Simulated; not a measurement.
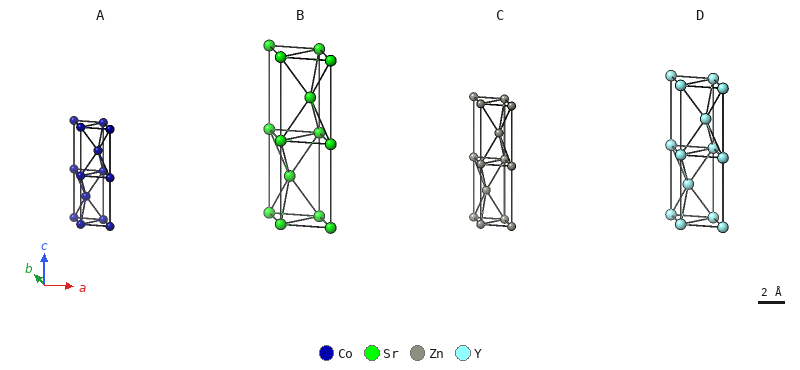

One structure type (space group P6_3/mmc for the parent) with different elements on its sites, each relaxed in cell and atoms to zero pressure (within 0.1 GPa). Style: ball-and-stick. Shown: the cell of the calculation, slightly off an axis.

Level of theory: DFT PBEsol, scalar-relativistic, plane waves, PAW. Set-up: plane-wave cutoff 420 eV; occupations gaussian; smearing width 0.1 eV. The k-mesh is chosen for each cell (18×18×6, 12×12×4, 18×18×4). Spin polarisation is switched on in some of the runs only.

Give the formulas, and rank the crystals by volume per atom, smallest first.

A = Co (10.4 Å³), C = Zn (14.3 Å³), D = Y (30.9 Å³), B = Sr (52.1 Å³).

Time and hardware: 4 of the runs behind this (PBEsol cell relaxation; inputs of 4 atoms) needed 26 s to 3 min of wall time each, on one thread of Arm Neoverse V1. The hosts were shared, so the times are rough. The program was a development build.
